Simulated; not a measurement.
# CaF2: structure types compared, part 3 of 3

2 trial structures of CaF2 are relaxed, then compared.

DFT PBE, scalar-relativistic, plane waves, PAW. The steps go on from the part before.

## (8) A further run, with the input changed

Contents of input.yaml:

```yaml
crystal:
  lattice:
    - [6.0072310574, 0.0, 0.0]
    - [0.0, 3.6472395301, 0.0]
    - [0.0, 0.0, 7.0801678699]
  atoms:
    - { symbol: Ca, position: [0.2520918148, 0.25, 0.8960366045] }
    - { symbol: Ca, position: [0.7479081852, 0.75, 0.1039633955] }
    - { symbol: Ca, position: [0.7520918148, 0.25, 0.6039633955] }
    - { symbol: Ca, position: [0.2479081852, 0.75, 0.3960366045] }
    - { symbol: F, position: [0.486496956, 0.25, 0.1593651411] }
    - { symbol: F, position: [0.513503044, 0.75, 0.8406348589] }
    - { symbol: F, position: [0.986496956, 0.25, 0.3406348589] }
    - { symbol: F, position: [0.013503044, 0.75, 0.6593651411] }
    - { symbol: F, position: [0.640922883, 0.75, 0.4213010768] }
    - { symbol: F, position: [0.359077117, 0.25, 0.5786989232] }
    - { symbol: F, position: [0.140922883, 0.75, 0.0786989232] }
    - { symbol: F, position: [0.859077117, 0.25, 0.9213010768] }
basis:
  ecutwfc: 420
kpoints:
  mp_grid: { grid: [4, 6, 4] }
hamiltonian:
  xcs: pbe
scf:
  occupations: { method: gaussian, width: 0.02 }
  max_iter: 80
output:
  forces: true
  eigenvalues: true
  stress: true
```

Launch:

```bash
$ dft run input.yaml --threads 1 --pin off --max-ram 2560MiB --backend cpu --events-out ev --progress --plain --runs-dir out
```

The log of the run:

```text
Error: YAML parse error: error: line 24 column 3: unknown field `xcs`, expected one of xc, dispersion, noncollinear_xc, pseudopotentials, hubbard, deformation_potential_offset, integrals
  --> <input>:24:3
   |
22 |   mp_grid: { grid: [4, 6, 4] }
23 | hamiltonian:
24 |   xcs: pbe
   |   ^ unknown field `xcs`, expected one of xc, dispersion, noncollinear_xc, pseudopotentials, hubbard, deformation_potential_offset, integrals
25 | scf:
26 |   occupations: { method: gaussian, width: 0.02 }
   |
```

It took 0.03 s on 1 thread of Intel Xeon Platinum 8375C at 2.90GHz (Ice Lake), shared host; peak memory 0.028 GiB.

## (9) Diagnosis

Nothing was computed: the input was turned down at the start. The line that matters: «line 24 column 3: unknown field `xcs`, expected one of xc, dispersion, noncollinear_xc, pseudopotentials, hubbard, deformation_potential_offset, ...»

In the input, hamiltonian.xcs is pbe. One keyword is written wrongly, so the input can't be read.

Fix: correct the name of the key.

## (10) Results

What follows sums up all 3 parts.

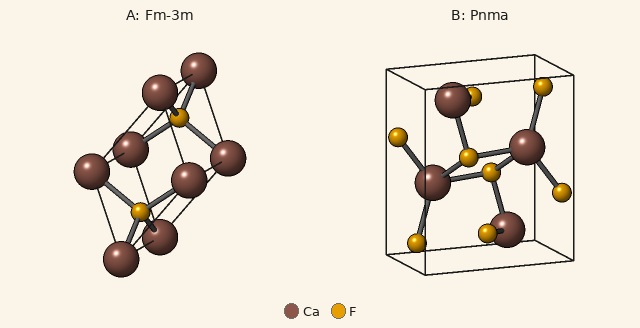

The relaxed structures, one cell each, at one scale.

Formation energies count from the elements, computed with the same settings in runs not shown here.

| candidate | start | space group at the end | atoms | volume (Å³/atom) | energy above the lowest (meV/atom) | gap on the mesh (eV) | formation energy (eV/atom) |
| --- | --- | --- | --- | --- | --- | --- | --- |
| A | structure listed in a database for this formula (Fm-3m, No. 225) | Fm-3m | 3 | 13.95 | 0.0 | 7.14 | -3.921 |
| B | structure listed in a database for this formula (Pnma, No. 62) | Pnma | 12 | 12.93 | 52.0 | 7.47 | -3.869 |

**Reading.** A (Fm-3m) is lowest, 52 meV/atom under B. The ranking holds among these candidates alone. With -3.92 eV/atom the lowest lies under the elements, which doesn't yet make it stable against other compounds of them.

The gaps are Kohn-Sham values of a semilocal functional, not quasiparticle or optical gaps. Such gaps usually fall short of the measured ones.
